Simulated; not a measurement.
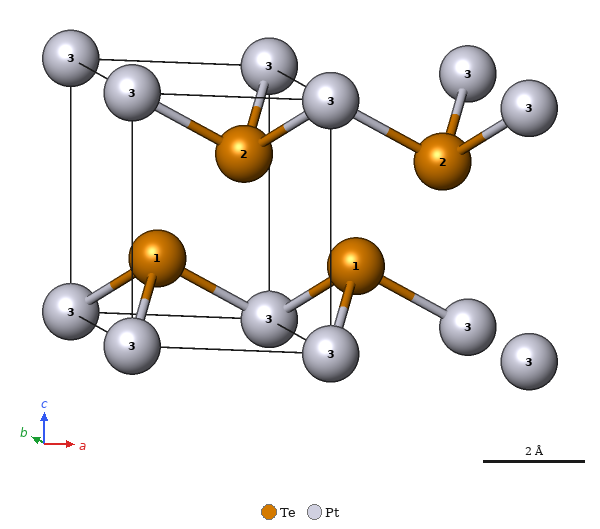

Figure 1. The structure as given in the input (ball-and-stick view of the cell of the calculation, repeated 2 × 1 × 1, seen slightly off an axis; atoms are numbered from 1 in the order of the input).

**PtTe2: geometry relaxation (part 1 of 2)**

The run: geometry relaxation of PtTe2 (3 atoms in the cell). Method and program: DFT PBE+D3(BJ), scalar-relativistic, plane waves, PAW, PAW set soft_1, no spin polarisation.

The structure derives from an entry of the Crystallography Open Database. Figures and captions count atoms from 1; the log counts them from 0 in places.

### The input
```yaml
crystal:
  lattice:
    - [4.0514684803, 0.0, 0.0]
    - [-2.0257342401, 3.5086746265, 0.0]
    - [0.0, 0.0, 5.129597357]
  atoms:
    - { symbol: Te, position: [0.3333333333, 0.6666666667, 0.2656978056] }
    - { symbol: Te, position: [0.6666666667, 0.3333333333, 0.7343021944] }
    - { symbol: Pt, position: [0.0, 0.0, 0.0] }
basis:
  ecutwfc: 420
kpoints:
  mp_grid: { grid: [12, 12, 8] }
hamiltonian:
  xc: pbe
  pseudopotentials: { kind: paw, paw: { folder: soft_1 } }
  dispersion: d3bj
scf:
  occupations: { method: gaussian, width: 0.1 }
output:
  forces: true
  stress: true
  eigenvalues: true
  write_density: true
  write_potential: true
  elf: true
  volumetric_format: npy
relax:
  adjacent_minimum: "off"
  f_tol: 0.005
  max_steps: 80
  cell: { stress_tol: 0.05 }
```

Command:
```bash
dft run input.yaml --threads 4 --pin off --max-ram 8192MiB --backend cpu --events-out ev --progress --plain --runs-dir out
```

### The program's output
```
Engine: dft, x86_64-unknown-linux-gnu
Pseudopotentials: kind: paw
Pseudopotential: Te, paw, valence charge 16, recommended cutoff 420 eV (normal), [file]
Pseudopotential: Pt, paw, valence charge 18, recommended cutoff 420 eV (normal), [file]
Functional definition: PBE
  parameter kappa = 0.804
  parameter beta = 0.06672455060314922
  exchange = pbe_x(kappa = kappa, mu = beta*pi^2/3)
  correlation = pbe_c(beta = beta)
Crystal: 3 atoms, lattice volume = 72.919 Å³
Basis set: ecut = 420 eV, 1409 PW (Γ), exchange–correlation on 60×60×72 points (8 copies of the dense FFT grid, shifted against one another)
Bands: 30, of which v1, the nominal top of the filled ones, is band 25 counted from 1 (24 counted from 0)
Symmetry: 12 space group operations
Space group: P-3m1 (ITA 164), of the structure as read, at distance tolerance 4.2e-5 Å
k-points: 131 of 1152
Non-local potential: Te, projectors of the file, l = 0: 2, l = 1: 2, l = 2: 2, l = 3: 1
Non-local potential: Pt, projectors of the file, l = 0: 3, l = 1: 2, l = 2: 2, l = 3: 1
PAW form: soft (Blöchl's): semilocal exchange-correlation on the pseudo side does not see the compensation charge
PAW one-centre angular grid: Te, 590 points (default); XC on 64 Gauss nodes
PAW one-centre angular grid: Pt, 590 points (default); XC on 64 Gauss nodes
Initial density: superposition of atomic densities (chi_scale 0.1, normalization cell, long waves kept (reshape's long-wave potential 0.00 eV rms))
Initial wavefunctions: pseudopotential atomic-orbital guess
Functional: x = pbe(κ = 0.804, μ = 0.2195149727645171), c = pbe(β = 0.06672455060314922)
SCF iter   1: F=—  HF=-26488.546797 eV  |F-HF|=—  |Δ(HF+E_count)|=         —  Δρ=7.66e-2  dr2=5.70e0  ethr=3.10e-3  ⟨swp⟩=7.6  Hψ=18265  notcnv=0
preconditioner: auto → Kerker (q_TF=auto, 2.562 Å⁻¹)  [metal: Δε(μ)=0.045 eV  Ē_g=8.736 eV  σ=0.100 eV  W_gap=0.25  n_scr=22 (ndim 8)  ℏωp=20.4 eV  f_vac=0.003  D(μ)=0.81/eV (n_scr^D=2)]
SCF iter   2: F=—  HF=-26487.811234 eV  |F-HF|=—  |Δ(HF+E_count)|=   7.36e-1  Δρ=3.59e-2  dr2=1.30e0  ethr=3.10e-3  ⟨swp⟩=2.0  Hψ=6126  notcnv=0  defer=82
SCF iter   3: F=—  HF=-26487.625584 eV  |F-HF|=—  |Δ(HF+E_count)|=   1.86e-1  Δρ=5.37e-3  dr2=1.73e-2  ethr=2.60e-3  ⟨swp⟩=2.0  Hψ=5285  notcnv=0  defer=82
SCF iter   4: F=—  HF=-26487.626653 eV  |F-HF|=—  |Δ(HF+E_count)|=   1.07e-3  Δρ=7.02e-4  dr2=4.16e-4  ethr=3.46e-5  ⟨swp⟩=2.1  Hψ=7394  notcnv=0  defer=80
SCF iter   5: F=—  HF=-26487.626713 eV  |F-HF|=—  |Δ(HF+E_count)|=   6.01e-5  Δρ=2.44e-4  dr2=7.39e-5  ethr=8.33e-7  ⟨swp⟩=3.0  Hψ=7077  notcnv=0  defer=80
SCF iter   6: F=—  HF=-26487.626723 eV  |F-HF|=—  |Δ(HF+E_count)|=   9.41e-6  Δρ=8.52e-5  dr2=1.05e-5  ethr=1.48e-7  ⟨swp⟩=2.9  Hψ=6680  notcnv=0  defer=80
SCF iter   7: F=—  HF=-26487.626725 eV  |F-HF|=—  |Δ(HF+E_count)|=   2.41e-6  Δρ=3.29e-5  dr2=1.13e-6  ethr=2.11e-8  ⟨swp⟩=2.6  Hψ=6165  notcnv=0  defer=80
SCF iter   8: F=—  HF=-26487.626726 eV  |F-HF|=—  |Δ(HF+E_count)|=   3.54e-7  Δρ=9.53e-6  dr2=1.23e-7  ethr=2.25e-9  ⟨swp⟩=2.2  Hψ=5589  notcnv=0  defer=80
SCF iter   9: F=-26487.626726 eV  HF=-26487.626726 eV  |F-HF|=4.98e-9  |Δ(HF+E_count)|=   4.18e-8  Δρ=3.68e-6  dr2=1.75e-8  ethr=2.00e-10  ⟨swp⟩=13.6  Hψ=28395  notcnv=0
SCF 1 converged in 9 iterations: F = -26487.626726 eV  dr2 = 1.75e-8
  greatest PAW one-centre occupation: 1.000 electrons in one spin orbital (limit 2), on the Pt atom at site 2 (counted from 0), in its partial waves of l = 0
relax step   1: F+E_penalty+E_count = -26487.62672571 eV  Δ(F+E_penalty+E_count) = +0.000e0 eV  max|allowed force component| = 1.581e-2 eV/Å  Δτ_max = 0.0000 Å  P = -0.282 GPa  Ω = 72.919 Å³  (9 SCF iters, dr2 threshold 1.00e-7 eV, accepted)
Crystal: 3 atoms, lattice volume = 71.664 Å³
Basis set: ecut = 420 eV, 1397 PW (Γ), exchange–correlation on 60×60×72 points (8 copies of the dense FFT grid, shifted against one another)
Initial density: handed on by an earlier stage of this run
Initial wavefunctions: those handed on with the density
iter 1 solved again at ethr=1.59e-6 eV; its pass at ethr=3.10e-3 eV (dr2=7.96e-4 eV) is discarded
SCF iter   1: F=—  HF=-26487.624804 eV  |F-HF|=—  |Δ(HF+E_count)|=         —  Δρ=1.23e-3  dr2=6.05e-4  ethr=1.59e-6  ⟨swp⟩=2.1  Hψ=22814  notcnv=0
preconditioner: auto → Kerker (q_TF=auto, 2.569 Å⁻¹)  [metal: Δε(μ)=0.003 eV  Ē_g=8.991 eV  σ=0.100 eV  W_gap=0.02  n_scr=22 (ndim 8)  ℏωp=20.6 eV  f_vac=0.006  D(μ)=1.35/eV (n_scr^D=8)]
SCF iter   2: F=—  HF=-26487.624773 eV  |F-HF|=—  |Δ(HF+E_count)|=   3.07e-5  Δρ=7.04e-4  dr2=1.69e-4  ethr=1.21e-6  ⟨swp⟩=1.0  Hψ=3931  notcnv=0
SCF iter   3: F=—  HF=-26487.624791 eV  |F-HF|=—  |Δ(HF+E_count)|=   1.75e-5  Δρ=1.40e-4  dr2=1.93e-5  ethr=3.38e-7  ⟨swp⟩=2.5  Hψ=6741  notcnv=0
SCF iter   4: F=—  HF=-26487.624791 eV  |F-HF|=—  |Δ(HF+E_count)|=   4.10e-8  Δρ=4.08e-5  dr2=1.20e-6  ethr=3.86e-8  ⟨swp⟩=2.0  Hψ=4720  notcnv=0
SCF iter   5: F=-26487.624791 eV  HF=-26487.624791 eV  |F-HF|=6.44e-8  |Δ(HF+E_count)|=   1.55e-7  Δρ=9.39e-6  dr2=1.30e-7  ethr=6.00e-10  ⟨swp⟩=11.7  Hψ=30888  notcnv=0
SCF 2 converged in 5 iterations: F = -26487.624791 eV  dr2 = 1.30e-7
relax step   2: F+E_penalty+E_count = -26487.62479098 eV  Δ(F+E_penalty+E_count) = +1.935e-3 eV  max|allowed force component| = 1.188e-1 eV/Å  Δτ_max = 0.0252 Å  P = +0.472 GPa  Ω = 71.664 Å³  energy of the carried Pulay correction = +3.541e-4 eV  (5 SCF iters, dr2 threshold 3.00e-7 eV, rejected (line search))
Crystal: 3 atoms, lattice volume = 72.464 Å³
iter 1 solved again at ethr=5.50e-7 eV; its pass at ethr=3.10e-3 eV (dr2=2.75e-4 eV) is discarded
SCF iter   1: F=—  HF=-26487.627673 eV  |F-HF|=—  |Δ(HF+E_count)|=         —  Δρ=9.11e-4  dr2=2.71e-4  ethr=5.50e-7  ⟨swp⟩=3.5  Hψ=24342  notcnv=0
preconditioner: auto → Kerker (q_TF=auto, 2.565 Å⁻¹)  [metal: Δε(μ)=0.005 eV  Ē_g=8.974 eV  σ=0.100 eV  W_gap=0.03  n_scr=22 (ndim 8)  ℏωp=20.5 eV  f_vac=0.008  D(μ)=1.38/eV (n_scr^D=8)]
SCF iter   2: F=—  HF=-26487.627664 eV  |F-HF|=—  |Δ(HF+E_count)|=   9.14e-6  Δρ=5.24e-4  dr2=9.08e-5  ethr=5.41e-7  ⟨swp⟩=1.0  Hψ=3930  notcnv=0
SCF iter   3: F=—  HF=-26487.627676 eV  |F-HF|=—  |Δ(HF+E_count)|=   1.18e-5  Δρ=7.02e-5  dr2=4.31e-6  ethr=1.82e-7  ⟨swp⟩=2.1  Hψ=5207  notcnv=0
SCF iter   4: F=—  HF=-26487.627676 eV  |F-HF|=—  |Δ(HF+E_count)|=   6.68e-7  Δρ=2.79e-5  dr2=5.30e-7  ethr=8.63e-9  ⟨swp⟩=2.0  Hψ=5025  notcnv=0
SCF iter   5: F=—  HF=-26487.627677 eV  |F-HF|=—  |Δ(HF+E_count)|=   1.81e-7  Δρ=8.09e-6  dr2=7.94e-8  ethr=1.06e-9  ⟨swp⟩=2.4  Hψ=6080  notcnv=0
SCF iter   6: F=—  HF=-26487.627677 eV  |F-HF|=—  |Δ(HF+E_count)|=   3.32e-8  Δρ=3.30e-6  dr2=1.58e-8  ethr=1.59e-10  ⟨swp⟩=2.0  Hψ=5130  notcnv=0
SCF iter   7: F=—  HF=-26487.627677 eV  |F-HF|=—  |Δ(HF+E_count)|=   6.22e-9  Δρ=1.24e-6  dr2=2.46e-9  ethr=3.15e-11  ⟨swp⟩=2.5  Hψ=6129  notcnv=0
SCF iter   8: F=—  HF=-26487.627677 eV  |F-HF|=—  |Δ(HF+E_count)|=  3.57e-10  Δρ=4.59e-7  dr2=2.37e-10  ethr=4.93e-12  ⟨swp⟩=2.0  Hψ=6667  notcnv=0
SCF iter   9: F=—  HF=-26487.627677 eV  |F-HF|=—  |Δ(HF+E_count)|=  7.28e-12  Δρ=1.90e-7  dr2=4.10e-11  ethr=1.00e-12  ⟨swp⟩=2.3  Hψ=5638  notcnv=0
SCF iter  10: F=-26487.627677 eV  HF=-26487.627677 eV  |F-HF|=0.00e0  |Δ(HF+E_count)|=    0.00e0  Δρ=6.11e-8  dr2=3.49e-12  ethr=1.00e-12  ⟨swp⟩=7.0  Hψ=18959  notcnv=0
SCF 3 converged in 10 iterations: F = -26487.627677 eV  dr2 = 3.49e-12
relax step   3: F+E_penalty+E_count = -26487.62767668 eV  Δ(F+E_penalty+E_count) = -9.510e-4 eV  max|allowed force component| = 7.140e-3 eV/Å  Δτ_max = 0.0060 Å  P = +0.049 GPa  Ω = 72.464 Å³  energy of the carried Pulay correction = +1.276e-4 eV  (10 SCF iters, accepted)
Crystal: 3 atoms, lattice volume = 72.427 Å³
iter 1 solved again at ethr=4.25e-8 eV; its pass at ethr=3.10e-3 eV (dr2=2.13e-5 eV) is discarded
SCF iter   1: F=—  HF=-26487.627751 eV  |F-HF|=—  |Δ(HF+E_count)|=         —  Δρ=1.20e-4  dr2=6.89e-6  ethr=4.25e-8  ⟨swp⟩=3.0  Hψ=21650  notcnv=0
preconditioner: auto → Kerker (q_TF=auto, 2.565 Å⁻¹)  [metal: Δε(μ)=0.018 eV  Ē_g=8.972 eV  σ=0.100 eV  W_gap=0.10  n_scr=22 (ndim 8)  ℏωp=20.5 eV  f_vac=0.008  D(μ)=1.37/eV (n_scr^D=8)]
SCF iter   2: F=—  HF=-26487.627755 eV  |F-HF|=—  |Δ(HF+E_count)|=   3.74e-6  Δρ=6.58e-5  dr2=2.32e-6  ethr=1.38e-8  ⟨swp⟩=1.0  Hψ=3930  notcnv=0
SCF iter   3: F=—  HF=-26487.627755 eV  |F-HF|=—  |Δ(HF+E_count)|=   1.61e-8  Δρ=2.52e-5  dr2=6.43e-7  ethr=4.65e-9  ⟨swp⟩=1.0  Hψ=3932  notcnv=0
SCF iter   4: F=—  HF=-26487.627755 eV  |F-HF|=—  |Δ(HF+E_count)|=   9.08e-8  Δρ=6.62e-6  dr2=8.30e-8  ethr=1.29e-9  ⟨swp⟩=2.0  Hψ=5113  notcnv=0
SCF iter   5: F=-26487.627755 eV  HF=-26487.627755 eV  |F-HF|=1.43e-9  |Δ(HF+E_count)|=   3.34e-9  Δρ=1.89e-6  dr2=4.16e-9  ethr=5.33e-11  ⟨swp⟩=10.5  Hψ=26363  notcnv=0
SCF 4 converged in 5 iterations: F = -26487.627755 eV  dr2 = 4.16e-9
relax step   4: F+E_penalty+E_count = -26487.62775455 eV  Δ(F+E_penalty+E_count) = -7.787e-5 eV  max|allowed force component| = 5.659e-3 eV/Å  Δτ_max = 0.0016 Å  P = -0.007 GPa  Ω = 72.427 Å³  energy of the carried Pulay correction = +1.381e-4 eV  (5 SCF iters, dr2 threshold 2.66e-8 eV, accepted)
Crystal: 3 atoms, lattice volume = 72.432 Å³
iter 1 solved again at ethr=6.65e-10 eV; its pass at ethr=3.10e-3 eV (dr2=3.33e-7 eV) is discarded
SCF iter   1: F=—  HF=-26487.627753 eV  |F-HF|=—  |Δ(HF+E_count)|=         —  Δρ=3.19e-5  dr2=3.79e-7  ethr=6.65e-10  ⟨swp⟩=3.0  Hψ=21585  notcnv=0
preconditioner: auto → Kerker (q_TF=auto, 2.565 Å⁻¹)  [metal: Δε(μ)=0.019 eV  Ē_g=8.973 eV  σ=0.100 eV  W_gap=0.11  n_scr=22 (ndim 8)  ℏωp=20.5 eV  f_vac=0.008  D(μ)=1.37/eV (n_scr^D=8)]
SCF iter   2: F=—  HF=-26487.627757 eV  |F-HF|=—  |Δ(HF+E_count)|=   3.85e-6  Δρ=1.78e-5  dr2=1.39e-7  ethr=6.65e-10  ⟨swp⟩=1.0  Hψ=3930  notcnv=0
SCF iter   3: F=—  HF=-26487.627757 eV  |F-HF|=—  |Δ(HF+E_count)|=   1.20e-9  Δρ=4.73e-6  dr2=2.90e-8  ethr=2.78e-10  ⟨swp⟩=2.3  Hψ=5079  notcnv=0
SCF iter   4: F=—  HF=-26487.627757 eV  |F-HF|=—  |Δ(HF+E_count)|=  9.57e-10  Δρ=1.74e-6  dr2=5.15e-9  ethr=5.79e-11  ⟨swp⟩=2.4  Hψ=5427  notcnv=0
SCF iter   5: F=-26487.627757 eV  HF=-26487.627757 eV  |F-HF|=3.64e-11  |Δ(HF+E_count)|=  4.58e-10  Δρ=6.83e-7  dr2=7.34e-10  ethr=4.00e-12  ⟨swp⟩=8.2  Hψ=22736  notcnv=0
SCF 5 converged in 5 iterations: F = -26487.627757 eV  dr2 = 7.34e-10
relax step   5: F+E_penalty+E_count = -26487.62775670 eV  Δ(F+E_penalty+E_count) = -2.156e-6 eV  max|allowed force component| = 1.754e-4 eV/Å  Δτ_max = 0.0006 Å  P = +0.001 GPa  Ω = 72.432 Å³  energy of the carried Pulay correction = +1.365e-4 eV  (5 SCF iters, dr2 threshold 2.00e-9 eV, accepted)
Initial wavefunctions: pseudopotential atomic-orbital guess (no wavefunctions were taken with the density)
iter 1 solved again at ethr=1.30e-7 eV; its pass at ethr=3.10e-3 eV (dr2=6.52e-5 eV) is discarded
SCF iter   1: F=—  HF=-26487.627609 eV  |F-HF|=—  |Δ(HF+E_count)|=         —  Δρ=1.51e-5  dr2=3.64e-8  ethr=1.30e-7  ⟨swp⟩=3.4  Hψ=28339  notcnv=0
SCF iter   2: F=—  HF=-26487.627614 eV  |F-HF|=—  |Δ(HF+E_count)|=   4.91e-6  Δρ=8.20e-6  dr2=1.06e-8  ethr=7.27e-11  ⟨swp⟩=2.7  Hψ=7535  notcnv=0
SCF iter   3: F=—  HF=-26487.627614 eV  |F-HF|=—  |Δ(HF+E_count)|=   1.16e-8  Δρ=8.95e-7  dr2=4.78e-10  ethr=2.12e-11  ⟨swp⟩=2.0  Hψ=7206  notcnv=0
SCF iter   4: F=—  HF=-26487.627614 eV  |F-HF|=—  |Δ(HF+E_count)|=  3.35e-10  Δρ=4.36e-7  dr2=1.31e-10  ethr=1.00e-12  ⟨swp⟩=2.0  Hψ=6570  notcnv=0
SCF iter   5: F=-26487.627614 eV  HF=-26487.627614 eV  |F-HF|=1.46e-11  |Δ(HF+E_count)|=  6.18e-11  Δρ=1.32e-7  dr2=2.58e-11  ethr=1.00e-12  ⟨swp⟩=5.5  Hψ=21788  notcnv=0
SCF 6 converged in 5 iterations: F = -26487.627614 eV  dr2 = 2.58e-11
relax step   6: F+E_penalty+E_count = -26487.62761382 eV  Δ(F+E_penalty+E_count) = +1.429e-4 eV  max|allowed force component| = 1.471e-4 eV/Å  Δτ_max = 0.0000 Å  P = +0.002 GPa  Ω = 72.432 Å³  stress off target by 2.38e-3 GPa  SCF on the basis re-selected at this cell (its energy is not comparable with the rows above)  (5 SCF iters)
```

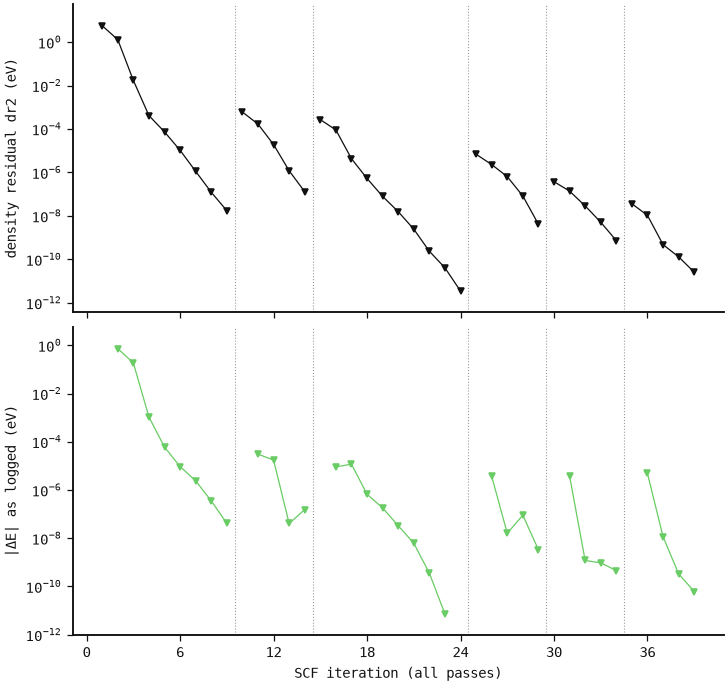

Figure 2. Convergence of the self-consistent field: density residual dr2 and size of the energy change against the SCF iteration. The dotted lines part the SCF passes of the relaxation: geometry steps, rejected trials and re-solves on a re-selected basis. The 6 passes take 5 to 10 iterations each, 39 in all.

Run time: the PBE+D3(BJ) cell relaxation behind this (3 atoms in its input) needed 28 s (wall time) on 4 threads of AMD EPYC 7R43 (Zen 3), with a peak memory of 0.6 GiB. The host was shared with other jobs. The program was a development build.
